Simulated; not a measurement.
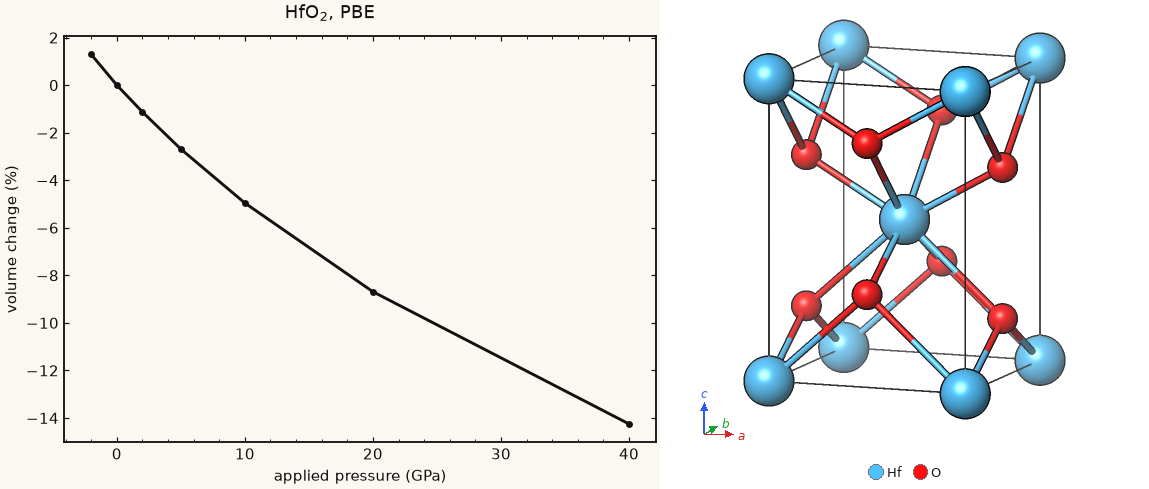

The plot gives the computed volume change against applied pressure for HfO₂, space group P4_2/nmc (No. 137). The conventional cell is drawn beside the plot.

The given structure:
```xyz
6
Lattice="3.6043 0.0000 0.0000 0.0000 3.6043 0.0000 0.0000 0.0000 5.2640" Properties=species:S:1:pos:R:3 pbc="T T T"
Hf    1.8021    1.8021    2.6320
Hf    0.0000    0.0000    0.0000
O     0.0000    1.8021    3.6495
O     1.8021    0.0000    4.2465
O     1.8021    0.0000    1.6145
O     0.0000    1.8021    1.0175
```

How it was computed, with an electronic-structure code: volume, enthalpy and cell of a crystal along a series of hydrostatic pressures at zero temperature, keeping its symmetry; changes are against the given cell; the k mesh follows the cell and the gap; plane waves with PAW datasets, Γ-centred k mesh. Level: PBE, no spin polarisation.

- wave cutoff: 420 eV
- occupations: Gaussian
- k mesh at zero pressure: 6×6×4
- smearing width at zero pressure: 0.02 eV

From this curve and the settings, what does the calculation give for the band gap, change of a and change of c at the same points?

The band gap stays open and runs from 4.672 eV at applied pressure −2 GPa to 4.348 eV at 40 GPa. The change of a falls from 0.30 % at applied pressure −2 GPa to −4.09 % at 40 GPa. The change of c falls from 0.68 % at applied pressure −2 GPa to −6.79 % at 40 GPa.

```
applied pressure (GPa)  band gap (eV)  change of a (%)  change of c (%)
                    -2          4.672             0.30             0.68
                     0          4.670             0.00             0.00
                     2          4.670            -0.27            -0.59
                     5          4.672            -0.67            -1.37
                    10          4.618            -1.27            -2.49
                    20          4.535            -2.33            -4.28
                    40          4.348            -4.09            -6.79
```

Time and hardware: 7 timed runs behind this (inputs of 6 atoms) took 18 to 46 s of wall time each (median 22 s), on one thread of Intel Xeon 6975P-C (Granite Rapids) or Intel Xeon Platinum 8375C (Ice Lake). For example: PBE cell relaxation, 35 s. Launch command: `dft run input.yaml --threads 1 --pin off --max-ram 2560MiB --backend cpu --events-out ev --progress --plain --runs-dir out`. The hosts were shared, and the program was a development build.
